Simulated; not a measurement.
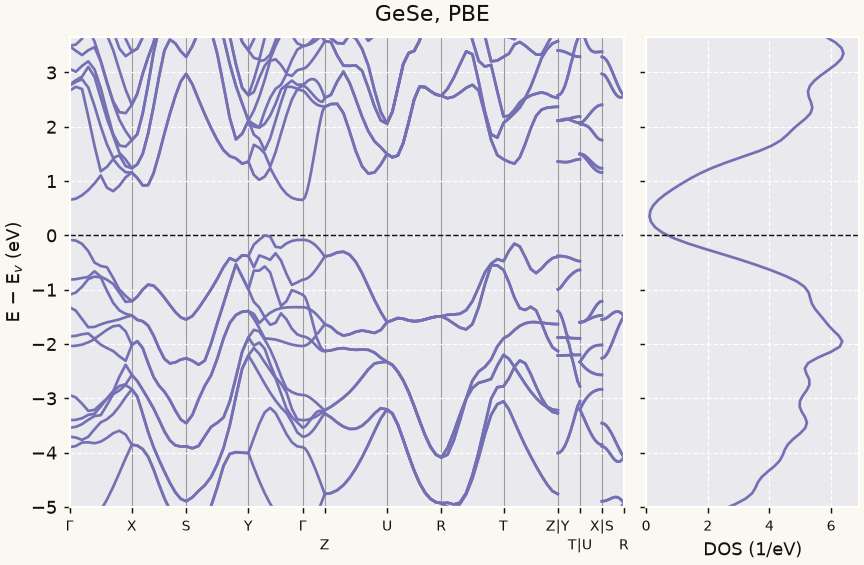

Band structure and density of states. Energies are counted from the top of the valence band. The DOS curve is built from the levels of the k mesh with Gaussians 0.55 eV wide, which also blur the band edges; ripples of that width can come from the mesh.

The material is GeSe, space group Pnma (No. 62), 8 atoms in the cell; a = 10.79 Å, b = 3.82 Å, c = 4.38 Å, α = 90.00°, β = 90.00°, γ = 90.00°.

PBE, built-in PAW, no spin polarisation, no spin-orbit coupling, 3×7×6 k mesh, 420 eV cutoff.

Question: What does the band structure say about the gap?

Answer: A semiconductor. The gap along this path is 0.65 eV and indirect, from the valence-band top between Y and Γ to the conduction-band bottom at Γ; the smallest direct gap is 0.73 eV, at Γ. At Γ the top valence band lies only 0.08 eV lower.

Question: How much do the top valence band and the lowest conduction band disperse along the path?

Answer: The top valence band spans 1.6 eV and the lowest conduction band 2.3 eV.

Question: What are the direct gaps at R, X and Z?

Answer: The direct gaps are 4.06 eV at R, 2.37 eV at X and 2.76 eV at Z.

Spin-orbit coupling is left out, which matters for Se and Ge. LDA, GGA and most meta-GGA functionals understate gaps. The cell is at 3 GPa in this functional. In reduced coordinates of the cell that was run, X is (0, 0.5, 0), S is (0, 0.5, 0.5), Y is (0, 0, 0.5), Z is (0.5, 0, 0), U is (0.5, 0.5, 0), R is (0.5, 0.5, 0.5) and T is (0.5, 0, 0.5).

Timing: the PBE band structure behind this (8 atoms in its input) took 15 s (wall time) on 4 threads of Intel Xeon Platinum 8375C (Ice Lake), with a peak memory of 1.2 GiB. The command was `dft run input.yaml --threads 4 --pin off --max-ram 11264MiB --backend cpu --events-out ev --progress --plain --runs-dir out`. The host was shared, so the time is rough. The program was a development build.
